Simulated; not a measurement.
# EuFe2As2 (I4/mmm): reference runs

Reference runs on EuFe2As2: the cell as given.

Program: an electronic-structure code. These are calculated values, not measurements. Logs are shortened: lines on timing, memory, paths and dates and some standing lists are left out, and cuts for length are marked.

### Step 1. The crystal as given

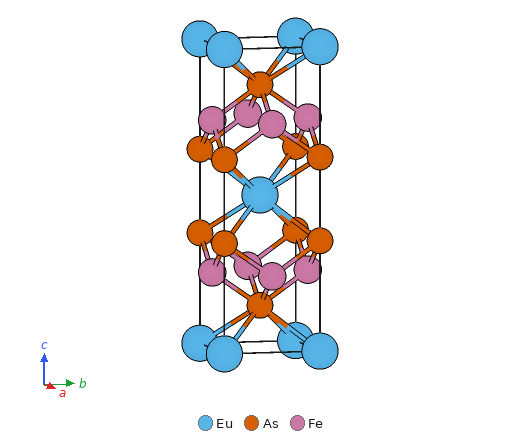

The structure, seen slightly off an axis (europium blue, arsenic orange, iron pink).

### Step 2. Single point, PBEsol, collinear spin, ferromagnetic start

input.yaml

```yaml
crystal:
  lattice:
    - [-1.9531, 1.9531, 6.06235]
    - [1.9531, -1.9531, 6.06235]
    - [1.9531, 1.9531, -6.06235]
  atoms:
    - { symbol: Eu, position: [0.0, 0.0, 0.0], spin: 7.0 }
    - { symbol: As, position: [0.6375, 0.6375, 0.0] }
    - { symbol: As, position: [0.3625, 0.3625, 0.0] }
    - { symbol: Fe, position: [0.75, 0.25, 0.5], spin: 3.0 }
    - { symbol: Fe, position: [0.25, 0.75, 0.5], spin: 3.0 }
hamiltonian:
  xc: pbesol
  pseudopotentials: { kind: paw }
magnetization:
  spin_polarized: true
kpoints:
  mp_grid: { grid: [10, 10, 10] }
scf:
  occupations: { method: fermi_dirac, width: 0.05 }
output:
  forces: true
  stress: true
  eigenvalues: true
  write_density: true
  write_potential: true
  elf: true
  volumetric_format: npy
```

Potentials or basis: built-in PAW.

Run with:

```console
$ dft run input.yaml --threads 2 --pin off --max-ram 5632MiB --backend cpu --events-out ev --progress --plain --runs-dir out
```

What it wrote:

```text
Warning: RAYON_NUM_THREADS=2 ignored (pool sized by the plan → 2); use --threads N
basis.fft_grid_basis auto: the FFT boxes are laid along the combinations [[1, -1, 0], [0, 1, 0], [1, 0, 1]] of the cell's own vectors, 5.524, 6.662 and 3.906 Å long. The dense box has 40×45×27 points. Along the cell's own vectors, as sized, it would have 45×45×45, 1.88 times as many. Of the 16 symmetry operations that the crystal satisfies within crystal.symmetry.tolerance (time reversal apart; of a slab, those that keep its plane) the dense box along the cell's own vectors carries 16, and the one as laid loses 14 of those. basis.fft_grid_basis: typed keeps the cell's own vectors: state it where this run's energies or levels are differenced outside the engine with another run's, or held beside a run that keeps those vectors. Those combinations have planes normal to reciprocal vector 3, as the cell's own vectors have. Each planar average written beside output.write_density, output.write_potential has a row for each plane of the box: 27. The volumetric files lie along those combinations, not along the cell's own vectors: a cube or XSF file states them, and fields.json those of NumPy files.
Engine: dft, aarch64-unknown-linux-gnu
Pseudopotentials: kind: paw
Pseudopotential: Eu, paw, valence charge 17, recommended cutoff 420 eV (normal), Eu.paw
Pseudopotential: As, paw, valence charge 15, recommended cutoff 420 eV (normal), As.paw
Pseudopotential: Fe, paw, valence charge 16, recommended cutoff 420 eV (normal), Fe.paw
Functional definition: PBEsol
  exchange = pbesol_x
  correlation = pbesol_c
Crystal: 5 atoms, lattice volume = 92.502 Å³
Basis set: ecut = 420 eV, 1849 PW (Γ), FFT grids on a1−a2, a2, a1+a3, exchange–correlation on 80×90×54 points (8 copies of the dense FFT grid, shifted against one another)
Bands: 56, of which v1, the nominal top of the filled ones, is band 40 counted from 1 (39 counted from 0)
Symmetry: 16 space group operations
Space group: I4/mmm (ITA 139), of the structure as read, at distance tolerance 4.5e-5 Å
Magnetic group: BNS 139.531 (UNI 1191), of the structure as read, at distance tolerance 4.5e-5 Å
k-points: 102 of 1000
Non-local potential: Eu, projectors of the file, l = 0: 3, l = 1: 2, l = 2: 2, l = 3: 3
Non-local potential: As, projectors of the file, l = 0: 2, l = 1: 2, l = 2: 3, l = 3: 1
Non-local potential: Fe, projectors of the file, l = 0: 3, l = 1: 2, l = 2: 3, l = 3: 1
PAW form: soft (Blöchl's): semilocal exchange-correlation on the pseudo side does not see the compensation charge
PAW frozen core: Eu, regenerated for the run's functional, and the local potential with it (the file was generated under x = pbe(κ = 0.804, μ = 0.2195149727645171), c = pbe(β = 0.06672455060314922))
PAW frozen core: As, regenerated for the run's functional, and the local potential with it (the file was generated under x = pbe(κ = 0.804, μ = 0.2195149727645171), c = pbe(β = 0.06672455060314922))
PAW frozen core: Fe, regenerated for the run's functional, and the local potential with it (the file was generated under x = pbe(κ = 0.804, μ = 0.2195149727645171), c = pbe(β = 0.06672455060314922))
PAW one-centre angular grid: Eu, 590 points (default); XC on 64 Gauss nodes
PAW one-centre angular grid: As, 590 points (default); XC on 64 Gauss nodes
PAW one-centre angular grid: Fe, 590 points (default); XC on 64 Gauss nodes
Initial density: superposition of atomic densities (chi_scale 0.1, normalization cell)
Starting moments: Σ|m| = 13 μB on 3 of 5 sites
Initial wavefunctions: pseudopotential atomic-orbital guess
Functional: x = pbesol(κ = 0.804, μ = 0.12345679012345678), c = pbesol(β = 0.046)
iter 1 solved again at ethr=1.70e-3 eV; its pass at ethr=3.10e-3 eV (dr2=1.34e0 eV) is discarded
SCF iter   1: F=—  HF=-27188.999208 eV  |F-HF|=—  |Δ(HF+E_count)|=         —  Δρ=4.19e-2 (↑4.19e-2 ↓2.43e-2)  dr2=1.36e0  dr2_m=5.90e-1  M=11.575 μB ∫|m|=11.828 μB  β_m=0.30  ethr=1.70e-3  ⟨swp⟩=1.3  Hψ=52564  notcnv=0
Mixer restart at iter 1: flushing history
preconditioner: auto → Kerker (q_TF=auto, 2.657 Å⁻¹)  [metal: Δε(μ)=0.001 eV  Ē_g=9.605 eV  σ=0.050 eV  W_gap=0.00  n_scr=32 (ndim 8)  ℏωp=24.7 eV  f_vac=0.000  D(μ)=8.24/eV (n_scr^D=118)]
spin=Collinear: Kerker preconditioning applied to the charge; magnetization (m = ρ↑ − ρ↓) channel mixes plain (no charge-response kernel on spin).
SCF iter   2: F=—  HF=-27189.102688 eV  |F-HF|=—  |Δ(HF+E_count)|=   1.03e-1  Δρ=2.41e-2 (↑2.28e-2 ↓2.41e-2)  dr2=1.04e0  dr2_m=3.65e-1  M=11.372 μB ∫|m|=11.648 μB  β_m=0.48  ethr=1.70e-3  ⟨swp⟩=2.5  Hψ=16612  notcnv=0  defer=1
[... 20 lines left out ...]
SCF iter  20: F=—  HF=-27191.002950 eV  |F-HF|=—  |Δ(HF+E_count)|=   3.78e-3  Δρ=2.84e-4 (↑2.84e-4 ↓1.28e-4)  dr2=5.00e-4  dr2_m=1.16e-5  M=5.687 μB ∫|m|=8.407 μB  β_m=0.76  ethr=1.53e-5  ⟨swp⟩=2.0  Hψ=21859  notcnv=0  defer=893
SCF iter  21: F=—  HF=-27191.002898 eV  |F-HF|=—  |Δ(HF+E_count)|=         —  Δρ=2.52e-4 (↑2.52e-4 ↓7.81e-5)  dr2=4.13e-5  dr2_m=1.88e-5  M=5.684 μB ∫|m|=8.412 μB  ethr=6.33e-7  ⟨swp⟩=2.0  Hψ=13509  notcnv=0  defer=893
Mixer restart at iter 21: flushing history
SCF iter  22: F=—  HF=-27191.030757 eV  |F-HF|=—  |Δ(HF+E_count)|=         —  Δρ=1.96e-5 (↑1.82e-5 ↓1.96e-5)  dr2=1.31e-6  dr2_m=2.02e-8  M=8.347 μB ∫|m|=8.649 μB  β_m=0.76  ethr=3.24e-9  ⟨swp⟩=3.6  Hψ=31016  notcnv=0  defer=867
SCF iter  23: F=—  HF=-27191.030757 eV  |F-HF|=—  |Δ(HF+E_count)|=   2.09e-7  Δρ=1.31e-5 (↑1.24e-5 ↓1.31e-5)  dr2=3.83e-7  dr2_m=6.39e-9  M=8.348 μB ∫|m|=8.649 μB  β_m=0.62  ethr=1.66e-9  ⟨swp⟩=2.0  Hψ=20943  notcnv=0  defer=867
SCF iter  24: F=—  HF=-27191.030757 eV  |F-HF|=—  |Δ(HF+E_count)|=   1.37e-7  Δρ=6.57e-6 (↑6.57e-6 ↓5.62e-6)  dr2=2.43e-7  dr2_m=1.91e-9  M=8.347 μB ∫|m|=8.649 μB  β_m=0.65  ethr=4.85e-10  ⟨swp⟩=2.0  Hψ=19195  notcnv=0  defer=867
SCF iter  25: F=—  HF=-27191.030757 eV  |F-HF|=—  |Δ(HF+E_count)|=   4.86e-9  Δρ=3.21e-6 (↑2.55e-6 ↓3.21e-6)  dr2=2.35e-8  dr2_m=5.47e-9  M=8.348 μB ∫|m|=8.649 μB  β_m=0.83  ethr=3.07e-10  ⟨swp⟩=1.9  Hψ=12295  notcnv=0  defer=867
SCF iter  26: F=—  HF=-27191.030757 eV  |F-HF|=—  |Δ(HF+E_count)|=   1.96e-9  Δρ=2.86e-6 (↑2.49e-6 ↓2.86e-6)  dr2=6.56e-9  dr2_m=4.69e-9  M=8.348 μB ∫|m|=8.649 μB  β_m=0.85  ethr=2.97e-11  ⟨swp⟩=2.0  Hψ=17173  notcnv=0  defer=867
SCF iter  27: F=-27191.030757 eV  HF=-27191.030757 eV  |F-HF|=1.31e-8  |Δ(HF+E_count)|=   1.47e-9  Δρ=3.19e-6 (↑3.19e-6 ↓4.46e-7)  dr2=1.04e-8  dr2_m=2.19e-9  M=8.348 μB ∫|m|=8.649 μB  ethr=8.31e-12  ⟨swp⟩=12.0  Hψ=78269  notcnv=0
SCF 1 converged in 27 iterations: F = -27191.030757 eV  dr2 = 1.04e-8
Initial density: read from a saved state, or passed on in memory by an earlier SCF of this step, an earlier step, the calling program or the single point that the run made first
Starting moments: Σ|m| = 13 μB on 3 of 5 sites; this step starts from the density that it was given
Initial wavefunctions: those read from a saved state, or passed on in memory by an earlier step or the calling program
iter 1 solved again at ethr=1.31e-11 eV; its pass at ethr=1.27e-6 eV (dr2=1.04e-8 eV) is discarded
SCF iter   1: F=—  HF=-27191.030757 eV  |F-HF|=—  |Δ(HF+E_count)|=         —  Δρ=3.19e-6 (↑3.19e-6 ↓4.46e-7)  dr2=1.04e-8  dr2_m=2.19e-9  M=8.348 μB ∫|m|=8.649 μB  ethr=1.31e-11  ⟨swp⟩=1.0  Hψ=47310  notcnv=0
preconditioner: auto → Kerker (q_TF=auto, 2.657 Å⁻¹)  [metal: Δε(μ)=0.003 eV  Ē_g=9.330 eV  σ=0.050 eV  W_gap=0.01  n_scr=32 (ndim 8)  ℏωp=24.7 eV  f_vac=0.000  D(μ)=5.61/eV (n_scr^D=54)]
spin=Collinear: Kerker preconditioning applied to the charge; magnetization (m = ρ↑ − ρ↓) channel mixes plain (no charge-response kernel on spin).
SCF iter   2: F=—  HF=-27191.090010 eV  |F-HF|=—  |Δ(HF+E_count)|=   5.93e-2  Δρ=2.99e-2 (↑1.96e-2 ↓2.99e-2)  dr2=3.07e0  dr2_m=2.84e-1  M=10.110 μB ∫|m|=10.573 μB  ethr=1.27e-6  ⟨swp⟩=2.0  Hψ=59091  notcnv=0
SCF iter   3: F=—  HF=-27190.981963 eV  |F-HF|=—  |Δ(HF+E_count)|=   1.08e-1  Δρ=1.42e-2 (↑1.42e-2 ↓2.95e-3)  dr2=2.42e-1  dr2_m=5.76e-2  M=9.369 μB ∫|m|=9.822 μB  ethr=2.10e-6  ⟨swp⟩=1.9  Hψ=42408  notcnv=0
SCF iter   4: F=—  HF=-27191.031168 eV  |F-HF|=—  |Δ(HF+E_count)|=   4.92e-2  Δρ=2.30e-3 (↑2.30e-3 ↓3.56e-4)  dr2=5.60e-3  dr2_m=1.09e-3  M=8.373 μB ∫|m|=8.677 μB  ethr=1.27e-6  ⟨swp⟩=1.1  Hψ=34365  notcnv=0
an SCF towards Hund's moment on open shells that bore less, with the run's symmetry operations kept, reached no lower state that the run goes on to. This is no proof of a minimum
SCF converged after 27 iterations
Magnetization: 8.3477 μB (43.6739 up, 35.3261 down)
Absolute magnetization: 8.6450 μB (∫|ρ↑−ρ↓|, with the PAW one-centre terms)
Spin contamination: 0.0460 ħ² per cell (⟨S²⟩ above its minimum at these occupations)
Per-site moments (μB) at R_I (Å): [(6.766006909108296, 1.3308208867409494), (-0.04961816091135935, 0.9826832312013855), (-0.04961816091135923, 0.9826832312013852), (0.7151286263999458, 0.9826832312013852), (0.7151286263999458, 0.9826832312013852)]
Free energy (F): -27191.030757 eV
Harris-Foulkes:  -27191.030757 eV  (|F-HF|=1.31e-8)
Internal energy: -27190.983124 eV  (E = F + TS)
E sigma→0 (E₀):  -27191.006940 eV
Entropy (-TS):   -0.047633 eV (-9.527 meV/atom)
Fermi energy:    13.717644 eV
--- Per-component energies (eV) ---
  E_band       = -901.740998
  E_kinetic    = 1266.815394
  E_local      = -10801.241504  (includes V_loc(G=0)·N_el)
  E_nonlocal   = -424.954886
  E_hartree    = 5040.384077
  E_xc         = -569.359680
  E_vxc        = -666.209523  (∫ρ·V_xc dr)
  E_paw        = -12542.533992  (= ΣΔE_a)
  E_vpaw       = -356.920913  (= ΣTr[D̂ρ^β])
  E_aug_tail   = 0.001595  (compensation charges beyond the density's cutoff)
  E_ewald      = -9162.972219
  E_core_change = 2.878092  (= ΣΔE_core)
  E_smearing   = -0.047633  (= −TS)
  E_closure    = -0.000000  (closes the sum)
  Σ components = -27191.030757   (vs F -27191.030757, Δ=0.00e0)
--- Forces (eV/Å), atoms counted from 1 ---
  atom   1  Eu     0.00000000    -0.00000000     0.00000000
  atom   2  As     0.00000000    -0.00000000     0.96672120
  atom   3  As     0.00000000     0.00000000    -0.96672120
  atom   4  Fe     0.00000000    -0.00000000     0.00000000
  atom   5  Fe    -0.00000000     0.00000000     0.00000000
  max |Σ_I F_I| component: 3.33e-16 eV/Å
--- Stress (GPa, compression-positive) ---
      -10.974259       0.000000      -0.000000
        0.000000     -10.974259      -0.000000
        0.000000      -0.000000     -10.812835
  P = ⅓ Tr σ = -10.9205 GPa (-109.205 kbar)
--- Band table (eV; the first three rows and the last of 204) ---
  k-point 0 ↑: bands = ["-73.0432", "-73.0270", "-39.3297", "-39.3297", "-39.2475", "-39.2475", "-39.1986", "-39.1801", "-27.6419", "-21.8087", "-21.8087", "-21.8073", "-21.8073", "-21.7996", "-21.7976", "-21.7956", "-21.7942", "-21.7860", "-21.7849", "-6.3649", "-6.3280", "-6.3280", "1.1702", "2.9748", "7.8620", "10.0313", "10.2029", "10.2029", "11.1382", "11.1382", "11.2109", "12.4164", "12.5657", "13.2244", "13.2244", "13.2474", "13.2474", "13.2483", "13.3003", "13.3316", "13.3898", "13.3898", "13.3982", "13.5173", "14.0553", "15.8230", "15.8230", "15.8326", "16.5322", "17.5361", "17.6487", "18.3249", "18.4483", "18.4483", "18.7883", "21.7978"]
  k-point 1 ↑: bands = ["-73.0424", "-73.0278", "-39.3307", "-39.3211", "-39.2564", "-39.2468", "-39.1977", "-39.1809", "-27.6397", "-21.8089", "-21.8087", "-21.8075", "-21.8073", "-21.7995", "-21.7972", "-21.7955", "-21.7941", "-21.7860", "-21.7850", "-6.3585", "-6.3557", "-6.3502", "1.3221", "2.9716", "8.0643", "9.8892", "10.1055", "10.2182", "10.6972", "11.1595", "11.2943", "12.4393", "12.5992", "13.0196", "13.1307", "13.1449", "13.2182", "13.2391", "13.3389", "13.3591", "13.3679", "13.3895", "13.3897", "13.5309", "14.1153", "14.7927", "16.0766", "16.3390", "16.4828", "17.6644", "17.7150", "18.3363", "18.3607", "19.4156", "19.6791", "21.6465"]
  k-point 2 ↑: bands = ["-73.0403", "-73.0298", "-39.3333", "-39.2987", "-39.2796", "-39.2448", "-39.1953", "-39.1832", "-27.6340", "-21.8095", "-21.8088", "-21.8081", "-21.8073", "-21.7992", "-21.7963", "-21.7951", "-21.7938", "-21.7860", "-21.7853", "-6.4291", "-6.4080", "-6.3328", "1.7148", "2.9828", "8.4896", "9.3491", "9.8265", "10.2675", "10.3029", "11.1398", "11.4659", "12.3715", "12.5606", "12.6266", "12.9069", "12.9153", "13.2312", "13.2513", "13.3445", "13.3607", "13.3609", "13.3768", "13.4041", "13.5106", "14.1479", "14.2084", "15.9075", "16.5660", "16.6791", "17.2528", "17.9712", "18.1275", "18.8218", "20.4240", "20.9485", "21.0671"]
  k-point 101 ↓: bands = ["-72.2348", "-72.2182", "-38.5424", "-38.5424", "-38.4567", "-38.4567", "-38.4061", "-38.3869", "-24.6120", "-21.8208", "-21.8208", "-21.8190", "-21.8190", "-21.8136", "-21.8082", "-21.8080", "-21.8058", "-21.7982", "-21.7974", "-4.1767", "-4.0337", "-4.0337", "1.7912", "2.1903", "9.0551", "9.9861", "10.5160", "10.5160", "11.3589", "11.3589", "11.6139", "12.7173", "12.8925", "14.0145", "14.1233", "14.1496", "14.1496", "14.5880", "15.2148", "16.1576", "16.1576", "17.1554", "17.2923", "17.6868", "17.6868", "17.8613", "18.0770", "18.1061", "18.1061", "18.6381", "19.0034", "19.4274", "19.7743", "19.7743", "19.8862", "20.5999"]
```

Run time: 4.4 min. Hardware: 2 threads of Arm Neoverse V2, shared host; peak memory 2.8 GiB.

Results:

```yaml
Free_energy: -27191.0308 eV
Pressure: -10.9 GPa
Largest_force: 0.967 eV/Å
Band_gap_on_the_k_mesh: none (metal or under the smearing width)
Net_moment: 8.35 μB per cell
Absolute_moment: 8.64 μB per cell
Site_moments: Eu +6.77; As -0.05; Fe +0.72 μB
```

Forces in eV/Å, atoms in the order of the input:
```
Eu   0.000  0.000  0.000
As   0.000  0.000  0.967
As   0.000  0.000 -0.967
Fe   0.000  0.000  0.000
Fe   0.000  0.000  0.000
```

Stress tensor (GPa, compression positive):
```
-10.97   0.00   0.00
  0.00 -10.97   0.00
  0.00   0.00 -10.81
```

Axes a, b and c in the maps are those of the conventional cell.

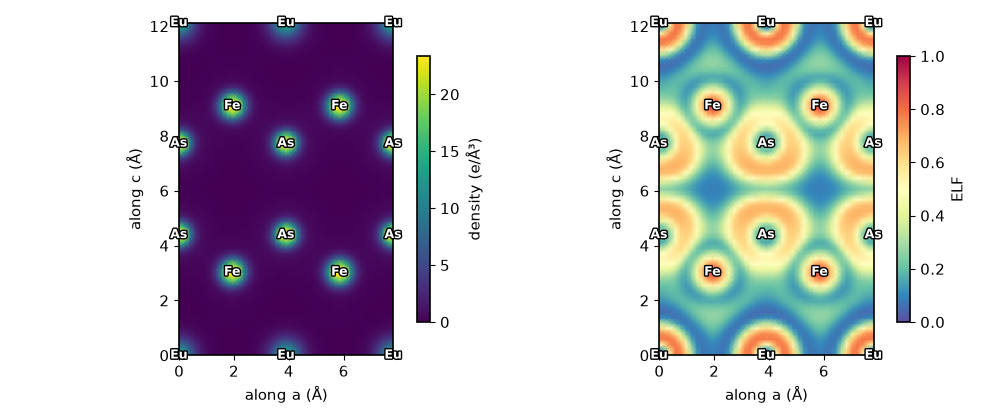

Density (left) and ELF (right) in the ac plane at y = 0.000 (fractional), which holds Eu and As and Fe. Only atoms in the plane are labelled; the density scale stops at 23.36 e/Å³. Both are smooth PAW fields of the valence electrons: close to the nuclei they are not physical.

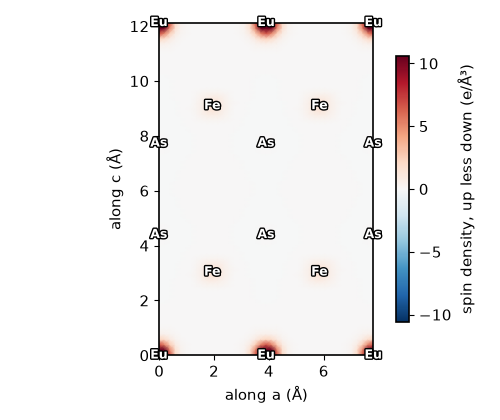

Spin density in the ac plane at y = 0.000 (fractional), which holds Eu and As and Fe.

The highest ELF values outside the cores: 0.69 beside As, off the lines to its neighbours, 1.0 Å from As.

Caveat: spin-orbit coupling is left out, which moves the levels of the heavy elements; without U or exact exchange the open f shell lies at the Fermi level, which spoils levels, moments and volumes; only a ferromagnetic start was run, and an antiferromagnetic order may lie lower in energy. The state reached can hang on the start; a lower one may exist.
